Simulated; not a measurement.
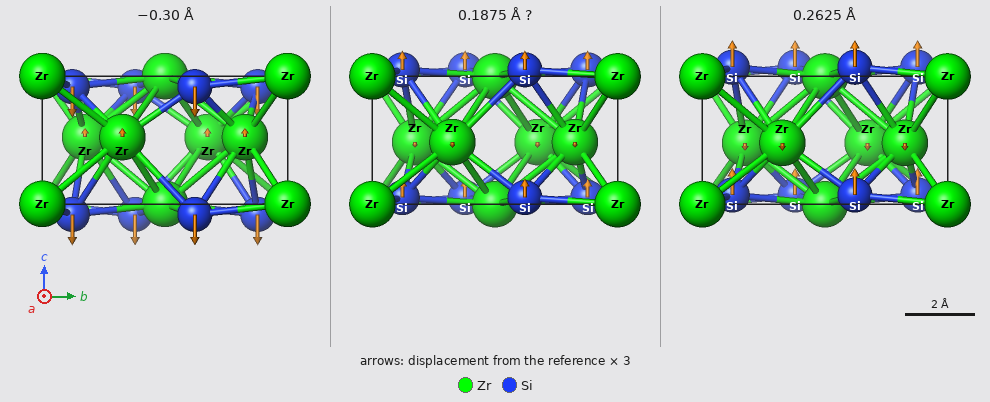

Crystalline Zr₃Si₂ (P4/mbm): a normal mode at the zone centre is frozen in with the cell fixed, the amplitude being the largest displacement of an atom. A ball-and-stick model of the cell of the calculation, seen along the a axis. Orange arrows: displacements from the reference.

Theory: DFT r2SCAN, scalar-relativistic, plane waves, PAW. Settings: plane-wave cutoff 500 eV; k-point mesh 6 × 6 × 10; occupations gaussian; smearing width 0.15 eV; no spin polarisation. Energies (free energies at the smearing named) are counted from the relaxed crystal.

| largest displacement (Å) | energy change (eV/cell) |
| --- | --- |
| −0.3000 | 2.42 |
| −0.1500 | 0.61 |
| 0.0000 | 0.00 |
| 0.0750 | 0.15 |
| 0.1875 | ? |
| 0.2250 | 1.36 |
| 0.2625 | 1.85 |

**One row is withheld. What is its energy?**

A straight line between the two neighbours gives 1.06 eV/cell. A cubic through the four nearest rows (0.0000, 0.0750, 0.2250, 0.2625) gives, with Lagrange weights, (−0.0714)(0.00) + (0.2500)(0.15) + (1.2500)(1.36) + (−0.4286)(1.85) = 0.94 eV/cell. The calculation gives 0.95 eV/cell, so the cubic is 0.01 eV/cell too low and the straight line 0.11 eV/cell too high, as the curve bends upwards here.

The whole profile:

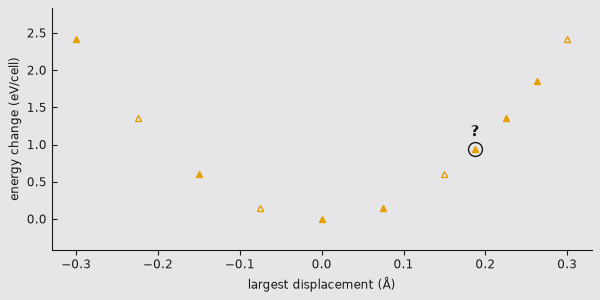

Wall times, where recorded: r2SCAN single point (7 runs, 10 atoms), 30 to 67 s each; r2SCAN phonon run, 11 min. They ran on 2 threads of virtual AMD Turin (Zen 5). Launch command: `dft run input.yaml --threads 2 --pin off --max-ram 5120MiB --backend cpu --events-out ev --progress --plain --runs-dir out`. The times give a sense of scale, and aren't a controlled comparison. The hosts were shared with other jobs. The program was a development build.
